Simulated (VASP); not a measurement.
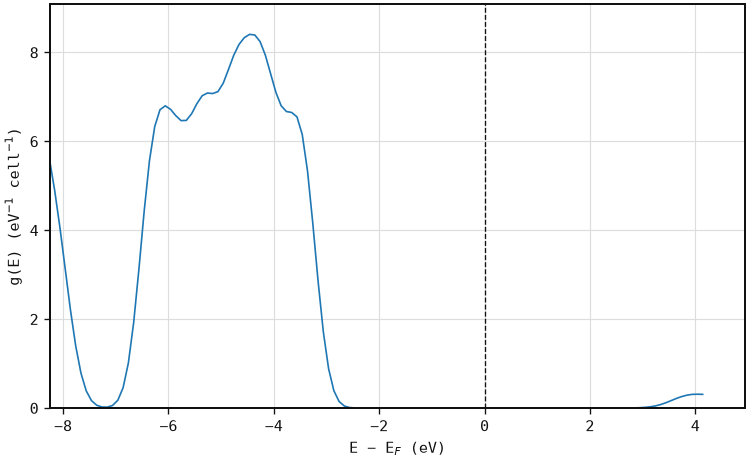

Density of states. Energies are counted from the Fermi level, put mid-gap where there is a gap. The DOS curve is built from the levels of the k mesh with Gaussians 0.55 eV wide, which also blur the band edges; ripples of that width can come from the mesh.

Structure: SiO2, space group P3_121, 9 atoms in the cell; a = 4.949 Å, c = 5.444 Å (hexagonal axes).

Level of theory: r2SCAN, VASP PAW PBE potentials, release 64 (Si, O), no spin polarisation, no spin-orbit coupling, 6×6×5 k mesh, 520 eV cutoff, Gaussian smearing of 0.03 eV; code VASP 6.6.1.

Is there a gap at the Fermi level, and how wide?

Answer. There is a gap; over the k points computed it is 6.48 eV (indirect; the smallest direct gap on the k mesh is 6.79 eV).

The PAW data sets were made with another functional. LDA, GGA and most meta-GGA functionals understate gaps. The cell was derived from a database entry in an earlier step, so it needn't be the measured one.

The r2SCAN band structure behind this (9 atoms in its input) took 4.2 min (wall time) on 4 MPI ranks of Intel Xeon 6975P-C (Granite Rapids). The command was `mpirun -np 4 vasp_std > vasp.out`. The host was shared with other jobs, which can slow a run.
